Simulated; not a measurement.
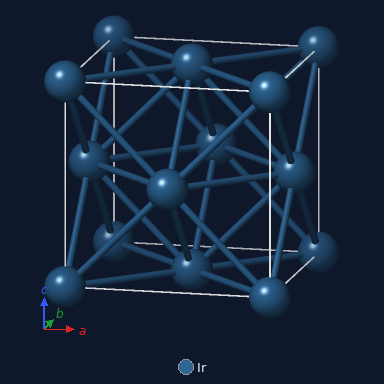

System: Ir, space group Fm-3m (No. 225). The picture shows the conventional cell.

The given structure:
```yaml
crystal:
  lattice:
    - [0.00000, 1.93533, 1.93533]
    - [1.93533, 0.00000, 1.93533]
    - [1.93533, 1.93533, 0.00000]
  atoms:
    - { symbol: Ir, position: [0.00000, 0.00000, 0.00000] }
```

One of the inputs:
```
crystal:
  lattice:
    - [0.0, 1.9544934228, 1.9544934228]
    - [1.9544934228, 0.0, 1.9544934228]
    - [1.9544934228, 1.9544934228, 0.0]
  atoms:
    - { symbol: Ir, position: [0.0, 0.0, 0.0] }
basis:
  ecutwfc: 420
kpoints:
  mp_grid: { grid: [18, 18, 18] }
hamiltonian:
  xc: pbe
scf:
  occupations: { method: gaussian, width: 0.1 }
output:
  forces: true
  stress: true
  eigenvalues: true
```

Launched with:
```bash
dft run input.yaml --threads 1 --pin off --max-ram 2560MiB --backend cpu --events-out ev --progress --plain --runs-dir out
```

Computed with an electronic-structure code: third-order Birch-Murnaghan fit to density functional energies at scaled volumes of the given relaxed cell, shape and atoms relaxed at each volume (as far as symmetry leaves them free); energies count from the fitted minimum; plane waves with PAW datasets, Γ-centred k mesh. Level: PBE, no spin polarisation.

- wave cutoff: 420 eV
- k mesh: 18×18×18
- occupations: Gaussian
- smearing width: 0.1 eV

Describe the result: the energy above the minimum and pressure against volume. The volume takes the values 13.628, 14.063, 14.498, 14.933, 15.367 Å³/atom.

A third-order Birch–Murnaghan fit gives V0 = 14.49 Å³/atom, B0 = 348 GPa and B′ = 5.1. The energy above the minimum is 63.8 meV/atom at volume 13.628 Å³/atom and 50.7 meV/atom at 15.367 Å³/atom; the lowest computed point is at volume 14.498 Å³/atom (0.0 meV/atom). The pressure falls from 25.17 GPa at volume 13.628 Å³/atom to −17.48 GPa at 15.367 Å³/atom, and changes sign near 14.50 Å³/atom. The solid is metallic at every point.

```tsv
volume (Å³/atom)	energy above the minimum (meV/atom)	pressure (GPa)
13.628	63.8	25.17
14.063	14.9	11.43
14.498	0.0	-0.02
14.933	13.6	-9.56
15.367	50.7	-17.48
```

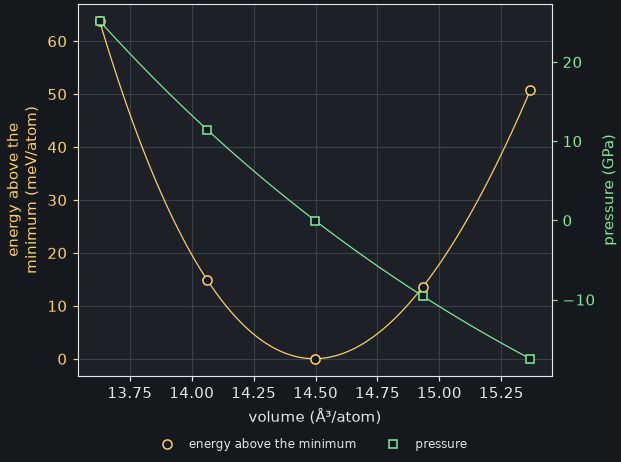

Wall-clock times, where recorded: PBE single point (4 runs), 2.1 to 2.9 s each; PBE cell relaxation, 9.5 s. They ran on one thread of Arm Neoverse V1. This isn't a like-for-like benchmark. The hosts were shared with other jobs. The program was a development build.
